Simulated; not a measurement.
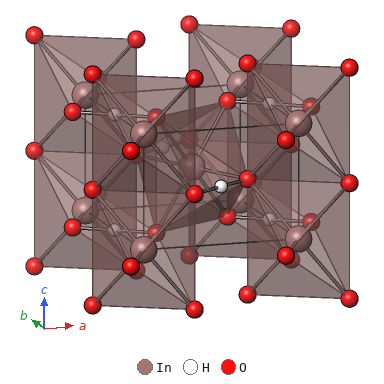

System: InHO₂, space group Pnnm (No. 58). The picture shows the cell.

Input file:
```
crystal:
  lattice:
    - [4.519431783, 0.0, 0.0]
    - [0.0, 5.2723182851, 0.0]
    - [0.0, 0.0, 3.2855747608]
  atoms:
    - { symbol: In, position: [0.5, 0.5, 0.5] }
    - { symbol: In, position: [0.0, 0.0, 0.0] }
    - { symbol: H, position: [0.5, 0.0, 0.5] }
    - { symbol: H, position: [0.0, 0.5, 0.0] }
    - { symbol: O, position: [0.2796867433, 0.8692956564, 0.5] }
    - { symbol: O, position: [0.7203132567, 0.1307043436, 0.5] }
    - { symbol: O, position: [0.2203132567, 0.3692956564, 0.0] }
    - { symbol: O, position: [0.7796867433, 0.6307043436, 0.0] }
kpoints:
  mp_grid: { grid: [6, 4, 6] }
hamiltonian:
  xc: r2scan
scf:
  occupations: { method: fixed }
dielectric: {}
```

Launched with:
```bash
dft run input.yaml --threads 4 --pin off --max-ram 5529MiB --backend cpu --events-out ev --progress --plain --runs-dir out
```

How it was computed, with an electronic-structure code: Born effective charges by linear response at the zone centre, in units of the proton charge, Cartesian axes of the given cell; DFT, r2SCAN, plane waves, PAW. Level: r2SCAN, no spin polarisation.

- periodic directions: 3
- potentials: PAW
- wave cutoff: 500 eV
- k mesh: 6×4×6

Predict the mean Born effective charge of each atom. The cases: In 1; In 2; H 1; H 2; O 1; O 2; O 3; O 4.

In 1 and In 2 share the largest size, 3.35 e, and the charges add up to 0.00 e. H 1 and H 2 are equally anisotropic; for H 1: its diagonal components run from 0.17 to 1.95 e.

| atom | mean Born effective charge (e) | Born charge xx (e) | Born charge zz (e) |
| --- | --- | --- | --- |
| In 1 | 3.35 | 3.187 | 3.479 |
| In 2 | 3.35 | 3.187 | 3.479 |
| H 1 | 1.02 | 1.948 | 0.167 |
| H 2 | 1.02 | 1.948 | 0.167 |
| O 1 | −2.19 | −2.568 | −1.823 |
| O 2 | −2.19 | −2.568 | −1.823 |
| O 3 | −2.19 | −2.568 | −1.823 |
| O 4 | −2.19 | −2.568 | −1.823 |

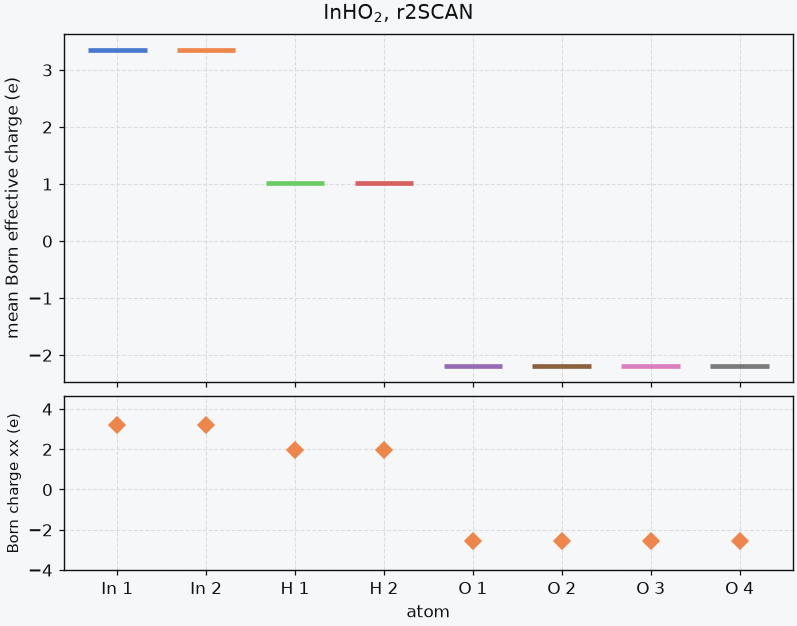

The run behind this (8 atoms in its input) needed 1.9 min (wall time) on 4 threads of Arm Neoverse V1, with a peak memory of 1.7 GiB. The host was shared, so the time is rough. The program was a development build.
